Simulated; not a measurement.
Geometry relaxation of HfO₂ (part 2 of 2)

Continued. System: HfO₂ (3 atoms in the cell). Method: DFT PBE, scalar-relativistic, plane waves, PAW, no spin polarisation; cutoff 420 eV, 8×8×8 k-mesh, Gaussian smearing of 0.05 eV. The structure derives from an entry of the Crystallography Open Database. It belongs to a series of runs on one base structure; here: atom 3 moved 0.75 A; relaxed back.

Geometry of the input (Å; fractional positions):
```
0.0000  2.5488  2.5488
2.5488  0.0000  2.5488
2.5488  2.5488  0.0000
Hf 0.0688  -0.0463  -0.0465
O  0.3188  0.2037  0.2035
O  0.6123  0.8427  0.8430
```

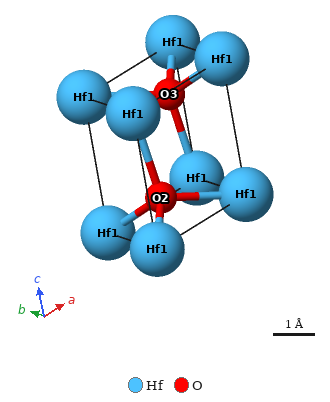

*The geometry at step 4 of the log (ball-and-stick view of the cell of the calculation, seen slightly off an axis; atoms are numbered from 1 in the order of the input).*

The program's output, continued:
```
relax step   8: F+E_penalty+E_count = -16861.41051101 eV  Δ(F+E_penalty+E_count) = -3.986e-4 eV  max|allowed force component| = 4.116e-4 eV/Å  Δτ_max = 0.0001 Å  P = -0.006 GPa  Ω = 33.119 Å³  energy of the carried Pulay correction = +3.151e-4 eV  (4 SCF iters, dr2 threshold 3.00e-7 eV, accepted)
iter 1 solved again at ethr=2.92e-8 eV; its pass at ethr=3.10e-3 eV (dr2=1.11e-5 eV) is discarded
SCF iter   1: F=—  HF=-16861.410321 eV  |F-HF|=—  |Δ(HF+E_count)|=         —  Δρ=1.79e-5  dr2=5.67e-8  ethr=2.92e-8  ⟨swp⟩=3.2  Hψ=40695  notcnv=0
preconditioner: auto → none  [insulator: Δε(μ)=3.746 eV  Ē_g=18.203 eV  σ=0.050 eV  W_gap=1.00  n_scr=14 (ndim 8)  ℏωp=38.7 eV  f_vac=0.071  D(μ)=0.00/eV (n_scr^D=0)  ε∞_Penn≈5.5]
SCF iter   2: F=—  HF=-16861.410425 eV  |F-HF|=—  |Δ(HF+E_count)|=   1.04e-4  Δρ=1.32e-5  dr2=5.99e-8  ethr=1.49e-10  ⟨swp⟩=2.8  Hψ=11434  notcnv=0
SCF iter   3: F=—  HF=-16861.410425 eV  |F-HF|=—  |Δ(HF+E_count)|=   1.31e-8  Δρ=5.28e-6  dr2=4.15e-9  ethr=1.49e-10  ⟨swp⟩=2.8  Hψ=10091  notcnv=0
SCF iter   4: F=—  HF=-16861.410425 eV  |F-HF|=—  |Δ(HF+E_count)|=   4.28e-9  Δρ=1.49e-6  dr2=7.14e-10  ethr=1.09e-11  ⟨swp⟩=2.0  Hψ=10915  notcnv=0
SCF iter   5: F=-16861.410425 eV  HF=-16861.410425 eV  |F-HF|=1.46e-11  |Δ(HF+E_count)|=  1.27e-10  Δρ=5.05e-7  dr2=5.65e-11  ethr=1.00e-12  ⟨swp⟩=5.1  Hψ=35391  notcnv=0
SCF 9 converged in 5 iterations: F = -16861.410425 eV  dr2 = 5.65e-11
relax step   9: F+E_penalty+E_count = -16861.41042507 eV  Δ(F+E_penalty+E_count) = +8.595e-5 eV  max|allowed force component| = 4.083e-4 eV/Å  Δτ_max = 0.0000 Å  P = -0.023 GPa  Ω = 33.119 Å³  stress off target by 2.62e-2 GPa  SCF on the basis re-selected at this cell (its energy is not comparable with the rows above)  (5 SCF iters)
```

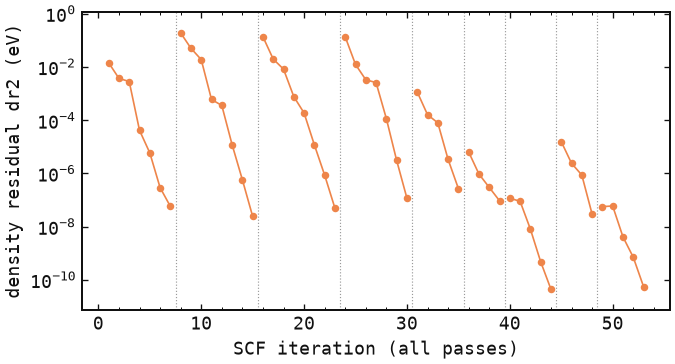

*Convergence of the self-consistent field: density residual dr2 against the SCF iteration. The dotted lines part the SCF passes of the relaxation: geometry steps, rejected trials and re-solves on a re-selected basis.*

The 9 passes take 4 to 8 iterations each, 53 in all.

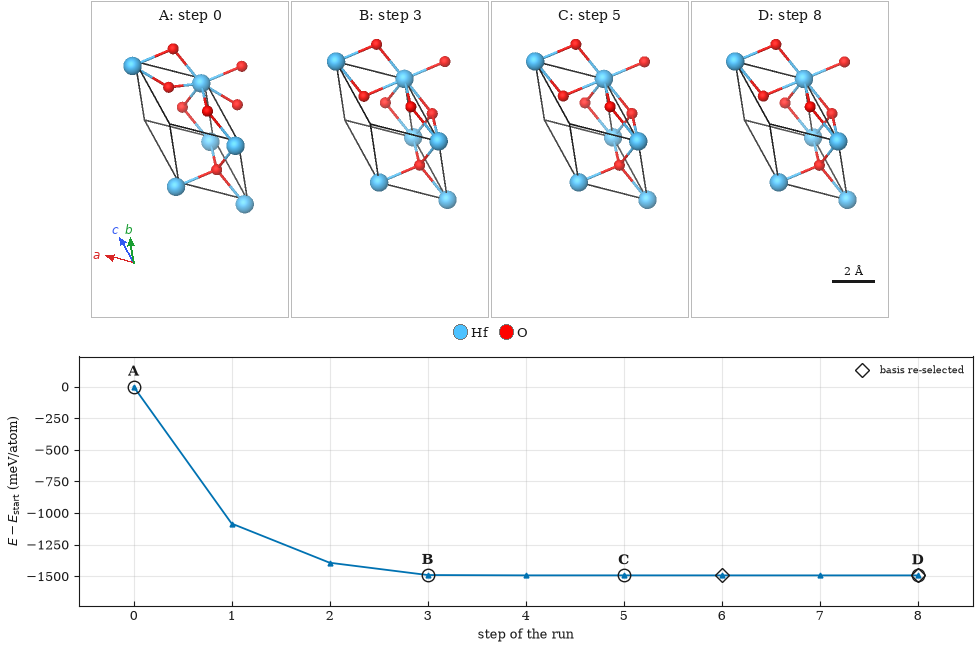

*Frames of the relaxation (ball-and-stick view of the cell of the calculation, with bonded neighbours outside it, seen at an oblique angle) above the curves, on which the letters mark them (the first geometry is step 0 here and step 1 in the log).*

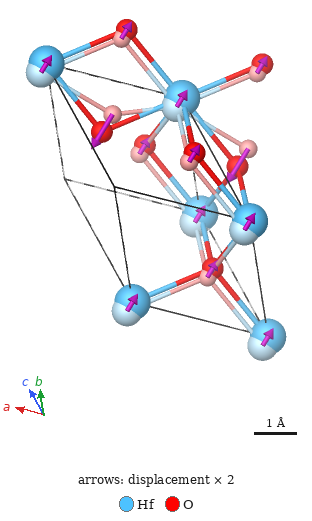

*Start (faint) and end (solid) with the displacements as pink arrows, magnified 2 times (ball-and-stick view of the cell of the calculation, with bonded neighbours outside it, seen at an oblique angle).*

The atom that moves furthest is O3 (0.50 Å). By element the largest moves are O 0.50 Å, Hf 0.25 Å. The cell doesn't change. Among the contacts that change: Hf1–O3 1.659 → 2.207 Å. Among the angles that change: O3–Hf1–O3 144.7° → 109.5°, Hf1–O3–Hf1 144.7° → 109.5°, O2–Hf1–O3 50.7° → 70.5°. The space group (tolerance 0.01 Å) goes from Cm (No. 8) to Fm-3m (No. 225). After 6 geometry steps the energy has fallen by 1493 meV per atom. Largest force component: 12 eV/Å at the start, 0.00041 eV/Å at the end. The pressure goes from 56.71 to −0.02 GPa. 1 further SCF at an unchanged geometry re-selected the plane-wave basis for the new cell. The energy change given includes the shifts at the re-selections in mid-walk, which come without any move. A last SCF at the same geometry on a re-selected plane-wave basis shifts the energy by +0.0 meV per atom. (Atoms are counted from 1 in the order of the input.)

```
basis re-selected at this cell: Δ(F+E_penalty+E_count) = +8.595e-5 eV, ΔP = -0.017 GPa vs the last step (what re-selecting the basis moved, of the pressure what is left beyond the Pulay correction that the steps carried, after the strain that the cell walked since its last selection, with what the two solves' SCF thresholds leave and, on support functions, any second-order correction that the steps lacked; it is no measure of the basis error at this ecutwfc). This SCF's stress stands 2.62e-2 GPa from its target on what of the cell is left free (relax.cell.stress_tol is 1.00e-1 GPa) and its largest allowed force component is 4.08e-4 eV/Å (relax.f_tol is 1.00e-2 eV/Å): within both
SCF converged after 5 iterations
Free energy (F): -16861.410425 eV
Harris-Foulkes:  -16861.410425 eV  (|F-HF|=1.46e-11)
Internal energy: -16861.410425 eV  (E = F + TS)
E sigma→0 (E₀):  -16861.410425 eV
Fermi energy:    17.600409 eV
--- Per-component energies (eV) ---
  E_band       = 40.146145
  E_kinetic    = 770.752805
  E_local      = -5782.716699  (includes V_loc(G=0)·N_el)
  E_nonlocal   = -1147.445863
  E_hartree    = 2649.180244
  E_xc         = -447.577412
  E_vxc        = -454.591194  (∫ρ·V_xc dr)
  E_paw        = -7242.406857  (= ΣΔE_a)
  E_vpaw       = 1355.781836  (= ΣTr[D̂ρ^β])
  E_aug_tail   = 0.005008  (compensation charges beyond the density's cutoff)
  E_ewald      = -5661.201651
  E_smearing   = -0.000000  (= −TS)
  E_closure    = 0.000000  (closes the sum)
  Σ components = -16861.410425   (vs F -16861.410425, Δ=0.00e0)
--- Forces (eV/Å), atoms counted from 1 ---
  atom   1  Hf     0.00040833     0.00030350     0.00029669
  atom   2  O     -0.00040582    -0.00011339    -0.00011050
  atom   3  O     -0.00000250    -0.00019007    -0.00018618
  max |Σ_I F_I| component: 3.77e-8 eV/Å
--- Stress (GPa, compression-positive) ---
       -0.019409       0.000253       0.000257
        0.000253      -0.025278       0.000886
        0.000257       0.000886      -0.025266
  P = ⅓ Tr σ = -0.0233 GPa (-0.233 kbar)
--- Band table (eV; the first three rows and the last of 260) ---
  k-point 0: bands = ["-45.3823", "-13.9121", "-13.9121", "-13.9121", "-2.9449", "-0.1638", "4.7207", "4.7207", "4.7208", "4.7841", "4.7841", "4.7841", "4.9837", "10.4358", "10.4359", "10.4360", "15.1166", "15.1167", "15.1168", "19.5735", "19.5736", "21.3837", "25.9596"]
  k-point 1: bands = ["-45.3805", "-13.9760", "-13.9191", "-13.9191", "-2.7466", "-0.3009", "4.7238", "4.7238", "4.7246", "4.7788", "4.7788", "4.7843", "4.9403", "10.5865", "10.5866", "10.8529", "14.6575", "14.8378", "14.8379", "19.8513", "19.8513", "21.9950", "25.2849"]
  k-point 2: bands = ["-45.3759", "-14.1247", "-13.9359", "-13.9359", "-2.2755", "-0.5852", "4.7298", "4.7298", "4.7364", "4.7683", "4.7683", "4.7846", "4.8628", "10.9564", "10.9564", "11.8164", "13.7473", "14.3242", "14.3242", "20.2681", "20.2681", "22.6508", "24.7756"]
  k-point 259: bands = ["-45.3695", "-14.3229", "-13.9595", "-13.9595", "-1.7472", "-0.7543", "4.7303", "4.7303", "4.7528", "4.7641", "4.7641", "4.7851", "4.8044", "11.4568", "11.4568", "12.6547", "13.0402", "13.9076", "13.9078", "20.2798", "20.2799", "22.5719", "24.6880"]
--- Relaxed structure (7 steps of the walk, 7 accepted, 2 SCFs on fresh bases) ---
  F+E_penalty+E_count = -16861.41042507 eV   max|allowed force component| = 4.083e-4 eV/Å   (the final SCF, on the basis selected at the relaxed cell)
  cell:  # Å, volume = 33.1188 Å³
    - [-4.802318783597656e-6, 2.548853827388925, 2.5488537582665454]
    - [2.548849320980257, -3.3538490220092536e-5, 2.548882494437982]
    - [2.5488493702320074, 2.548882612812112, -3.358774197058683e-5]
  atoms:
    - { symbol: Hf, position: [-5.3878730122237756e-6, -1.12781121894334e-5, -1.1659624827084694e-5] }
    - { symbol: O, position: [0.2499983295310042, 0.2500094714505968, 0.2500096567928669] }
    - { symbol: O, position: [0.7500070584420082, 0.7500018067615926, 0.7500020027319599] }
```

Trajectory as extended XYZ (Å, eV, eV/Å), 9 frames, from step=1 to step=9:
```
3
Lattice="0.0000 2.5488 2.5488 2.5488 0.0000 2.5488 2.5488 2.5488 0.0000" Properties=species:S:1:pos:R:3:forces:R:3 step=1 energy=-16856.93208 pressure_GPa=56.71
Hf   -0.2366    0.0570    0.0574    3.8912  -6.9423  -6.9300
O     1.0378    1.3314    1.3318    8.3473  -1.0409  -1.0447
O     4.2963    3.7092    3.7085  -12.2386   7.9832   7.9747
3
Lattice="0.0453 2.5905 2.5906 2.6174 0.0356 2.6003 2.6174 2.6002 0.0357" Properties=species:S:1:pos:R:3:forces:R:3 step=2 energy=-16860.18074 pressure_GPa=12.20
Hf   -0.2149    0.0528    0.0532    2.4028  -2.4663  -2.4632
O     1.2303    1.3090    1.3093    2.6247  -0.4582  -0.4607
O     4.2647    3.8645    3.8642   -5.0273   2.9245   2.9239
3
Lattice="0.0082 2.4690 2.4691 2.5878 -0.0544 2.5317 2.5880 2.5318 -0.0546" Properties=species:S:1:pos:R:3:forces:R:3 step=3 energy=-16861.11004 pressure_GPa=8.92
Hf   -0.1027    0.0533    0.0533    1.2280  -1.1592  -1.1589
O     1.2916    1.2231    1.2229    0.9099  -0.1574  -0.1568
O     3.9951    3.6700    3.6699   -2.1382   1.3166   1.3158
3
Lattice="-0.0038 2.5354 2.5354 2.5530 -0.0263 2.5579 2.5531 2.5580 -0.0264" Properties=species:S:1:pos:R:3:forces:R:3 step=4 energy=-16861.40215 pressure_GPa=-2.24
Hf    0.0031    0.0001    0.0001   -0.0198  -0.0010  -0.0010
O     1.2792    1.2671    1.2671    0.0324   0.0031   0.0032
O     3.8199    3.7998    3.7997   -0.0126  -0.0021  -0.0022
3
Lattice="-0.0004 2.5478 2.5478 2.5502 -0.0024 2.5498 2.5502 2.5498 -0.0025" Properties=species:S:1:pos:R:3:forces:R:3 step=5 energy=-16861.40974 pressure_GPa=0.06
Hf    0.0002   -0.0002   -0.0001   -0.0014   0.0011   0.0010
O     1.2755    1.2740    1.2740    0.0009  -0.0019  -0.0019
O     3.8242    3.8213    3.8213    0.0006   0.0009   0.0009
3
Lattice="-0.0001 2.5501 2.5501 2.5503 -0.0003 2.5503 2.5503 2.5503 -0.0003" Properties=species:S:1:pos:R:3:forces:R:3 step=6 energy=-16861.40970 pressure_GPa=0.00
Hf    0.0000    0.0000    0.0000    0.0001   0.0000   0.0000
O     1.2752    1.2750    1.2750   -0.0002   0.0001   0.0001
O     3.8254    3.8251    3.8251    0.0001  -0.0001  -0.0001
3
Lattice="-0.0001 2.5501 2.5501 2.5503 -0.0003 2.5503 2.5503 2.5503 -0.0003" Properties=species:S:1:pos:R:3:forces:R:3 step=7 energy=-16861.41011 pressure_GPa=-0.45
Hf    0.0000    0.0000    0.0000    0.0001   0.0000   0.0000
O     1.2752    1.2750    1.2750   -0.0002   0.0001   0.0001
O     3.8254    3.8251    3.8251    0.0001  -0.0001  -0.0001
3
Lattice="-0.0000 2.5489 2.5489 2.5488 -0.0000 2.5489 2.5488 2.5489 -0.0000" Properties=species:S:1:pos:R:3:forces:R:3 step=8 energy=-16861.41051 pressure_GPa=-0.01
Hf   -0.0001    0.0000    0.0000    0.0004   0.0003   0.0003
O     1.2745    1.2744    1.2744   -0.0004  -0.0001  -0.0001
O     3.8233    3.8233    3.8233    0.0000  -0.0002  -0.0002
3
Lattice="-0.0000 2.5489 2.5489 2.5488 -0.0000 2.5489 2.5488 2.5489 -0.0000" Properties=species:S:1:pos:R:3:forces:R:3 step=9 energy=-16861.41042 pressure_GPa=-0.02
Hf   -0.0001    0.0000    0.0000    0.0004   0.0003   0.0003
O     1.2745    1.2744    1.2744   -0.0004  -0.0001  -0.0001
O     3.8233    3.8233    3.8233    0.0000  -0.0002  -0.0002
```

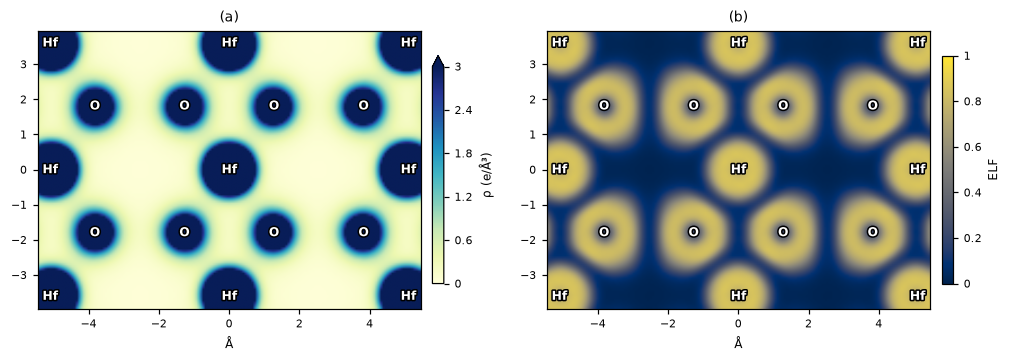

*(a) valence electron density; (b) ELF on the (11̄0) plane of the conventional cell.*

The section cuts through Hf and O sites. Hf–O (2.21 Å): the density is about 0.56 e/Å³ at the midpoint; the ELF peaks at about 0.85 in the valence shell of O, 0.6 Å from its nucleus, and drops to about 0.15 between the two atoms. Away from the nuclei the density in this plane falls to 0.02 e/Å³ at its lowest. The strong features right at Hf lie inside the PAW spheres (semicore, d or f shells) and say nothing about bonding. The plotted fields are those of the smooth pseudo-waves, so they aren't physical inside the PAW spheres.

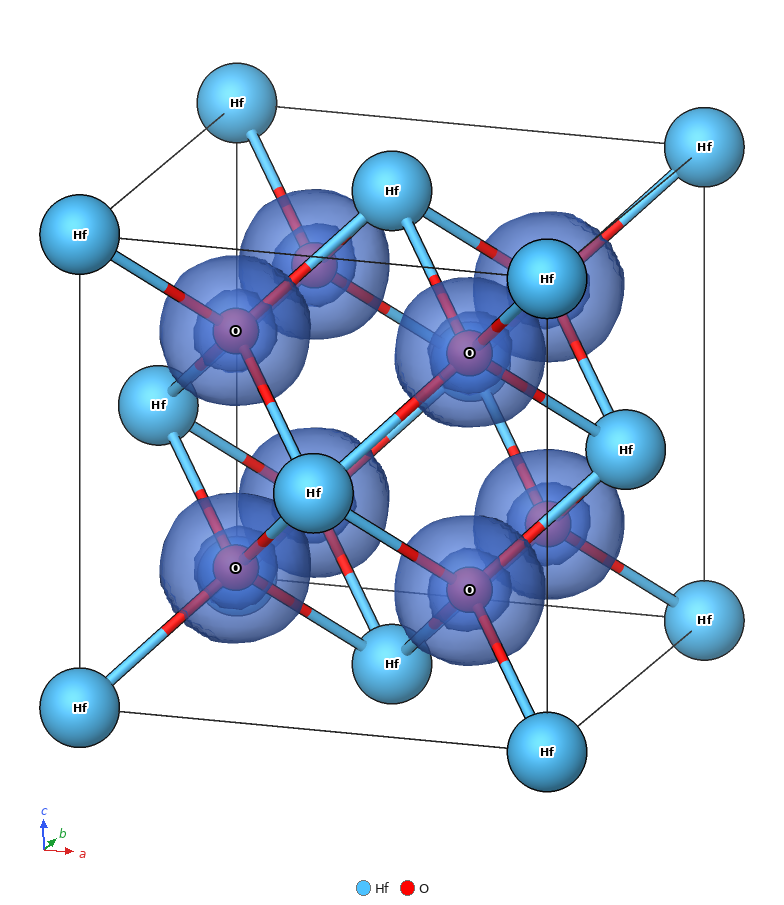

*Isosurface of the electron localisation function at 0.75 (blue), seen at an oblique angle. Only the valence region is drawn (cores and ρ < 0.01 e/Å³ removed). Sticks mark near contacts. The outline is the cell set on symmetry axes.*

Profiles from the grid: Hf–O (2.21 Å): the ELF peaks at about 0.85 in the valence shell of O, 0.6 Å from its nucleus, and drops to about 0.15 between the two atoms.

Key numbers:

```csv
quantity,value
outcome,converged
space group (tolerance 0.01 Å),Cm (8) → Fm-3m (225)
electrons treated,38
free energy,−16861.4104 eV
Fermi energy,17.600 eV
gap on the k-point mesh,3.75 eV
pressure,−0.02 GPa
final volume,33.12 Å³
largest force (length of the vector) at the end,0.001 eV/Å
final cell,"a = 3.605 Å, b = 3.605 Å, c = 3.605 Å, α = 60.00°, β = 60.00°, γ = 60.00°"
wall time,3.2 min
peak memory,0.49 GiB
```

Spin–orbit coupling is left out, which matters for Hf.

Hardware used: one thread of Arm Neoverse V2. The host was shared, and the program was a development build.
